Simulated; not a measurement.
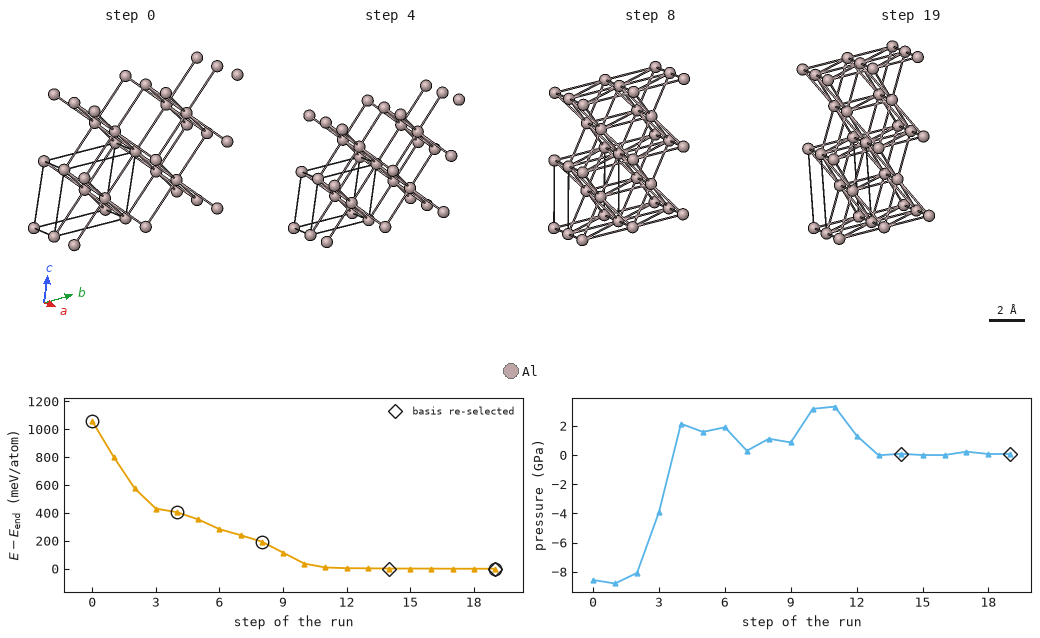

Frames of a relaxation of a crystal of Al (set up in R-3m) (coarse preliminary run), marked on the history of the run. A ball-and-stick model of the reduced cell, repeated 2 × 2 × 2 with one cell outlined, seen slightly off an axis. Lengths and directions refer to the drawn axes.

Case: 6 of 6 H taken out, relaxed.

These are results of DFT PBE, scalar-relativistic, plane waves, PAW, not measurements.

Input
```yaml
crystal:
  lattice:
    - [2.242681881, 1.2948129877, 3.9492366415]
    - [-2.242681881, 1.2948129877, 3.9492366415]
    - [0.0, -2.5896259753, 3.9492366415]
  atoms:
    - { symbol: Al, position: [0.0, 0.0, 0.0] }
    - { symbol: Al, position: [0.5, 0.5, 0.5] }
basis:
  ecutwfc: 420
kpoints:
  mp_grid: { grid: [6, 6, 6] }
hamiltonian:
  xc: pbe
scf:
  occupations: { method: gaussian, width: 0.1 }
output:
  forces: true
  stress: true
  eigenvalues: true
relax:
  adjacent_minimum: "off"
  f_tol: 0.0325
  max_steps: 70
  cell: { stress_tol: 0.24 }
```

Run as
```bash
dft run input.yaml --threads 2 --pin off --max-ram 5120MiB --backend cpu --events-out ev --progress --plain --runs-dir out
```

### Describe the path.

The atoms keep their places relative to the cell (all moves are under 0.005 Å). The drawn cell changes as follows: a = b 4.485 → 2.819 Å (−37.2 %), c 4.723 → 5.066 Å (+7.3 %), α 61.6° → 73.8°, β 61.6° → 73.8°; the volume changes by −52.0 %. Some distances before and after: Al1–Al1 4.485 → 2.819 Å, Al1–Al2 3.257 → 2.899 Å. The space group stays R-3m (No. 166). Over 17 accepted moves (19 points after the start) the energy falls by 1057 meV per atom. All forces vanish by symmetry, so only the cell relaxes. Pressure: −8.56 GPa at the start and 0.08 GPa at the end. The SCF was repeated twice at an unchanged geometry on a basis and grid sized afresh for the cell, which shifted the energy by 1.7 meV per atom at most. Energy changes below include the shifts from bases selected anew. From step 0 to 4: volume −43.9 %, energy −652 meV per atom. From step 4 to 8: volume −9.3 %, energy −211 meV per atom. From step 8 to 19: volume −5.8 %, energy −194 meV per atom.

```json
{"step": "0", "E − E(0), meV/atom": "0.00", "pressure, GPa": "-8.56", "volume, Å³/atom": "34.404", "note": ""}
{"step": "1", "E − E(0), meV/atom": "-253.47", "pressure, GPa": "-8.80", "volume, Å³/atom": "29.782", "note": ""}
{"step": "2", "E − E(0), meV/atom": "-481.45", "pressure, GPa": "-8.07", "volume, Å³/atom": "25.553", "note": ""}
{"step": "3", "E − E(0), meV/atom": "-625.96", "pressure, GPa": "-3.89", "volume, Å³/atom": "21.907", "note": ""}
{"step": "4", "E − E(0), meV/atom": "-651.75", "pressure, GPa": "2.15", "volume, Å³/atom": "19.316", "note": ""}
{"step": "5", "E − E(0), meV/atom": "-703.56", "pressure, GPa": "1.59", "volume, Å³/atom": "19.201", "note": ""}
{"step": "6", "E − E(0), meV/atom": "-773.30", "pressure, GPa": "1.91", "volume, Å³/atom": "18.516", "note": ""}
{"step": "7", "E − E(0), meV/atom": "-816.55", "pressure, GPa": "0.30", "volume, Å³/atom": "18.385", "note": ""}
{"step": "8", "E − E(0), meV/atom": "-862.95", "pressure, GPa": "1.12", "volume, Å³/atom": "17.524", "note": ""}
{"step": "9", "E − E(0), meV/atom": "-941.36", "pressure, GPa": "0.87", "volume, Å³/atom": "16.898", "note": ""}
{"step": "10", "E − E(0), meV/atom": "-1020.11", "pressure, GPa": "3.17", "volume, Å³/atom": "15.905", "note": ""}
{"step": "11", "E − E(0), meV/atom": "-1048.11", "pressure, GPa": "3.32", "volume, Å³/atom": "15.841", "note": ""}
{"step": "12", "E − E(0), meV/atom": "-1053.10", "pressure, GPa": "1.33", "volume, Å³/atom": "16.193", "note": ""}
{"step": "13", "E − E(0), meV/atom": "-1054.12", "pressure, GPa": "-0.01", "volume, Å³/atom": "16.457", "note": ""}
{"step": "14", "E − E(0), meV/atom": "-1055.83", "pressure, GPa": "0.09", "volume, Å³/atom": "16.457", "note": "same geometry, new basis"}
{"step": "15", "E − E(0), meV/atom": "-1055.97", "pressure, GPa": "0.01", "volume, Å³/atom": "16.479", "note": ""}
{"step": "16", "E − E(0), meV/atom": "-1056.17", "pressure, GPa": "0.00", "volume, Å³/atom": "16.484", "note": ""}
{"step": "17", "E − E(0), meV/atom": "-1057.03", "pressure, GPa": "0.23", "volume, Å³/atom": "16.455", "note": ""}
{"step": "18", "E − E(0), meV/atom": "-1057.17", "pressure, GPa": "0.08", "volume, Å³/atom": "16.506", "note": ""}
{"step": "19", "E − E(0), meV/atom": "-1057.22", "pressure, GPa": "0.08", "volume, Å³/atom": "16.506", "note": "same geometry, new basis"}
```

Run time: the PBE cell relaxation behind this (2 atoms in its input) took 7.2 s (wall time) on 2 threads of Intel Xeon Platinum 8488C (Sapphire Rapids), with a peak memory of 0.38 GiB. The host was shared with other jobs. The program was a development build.
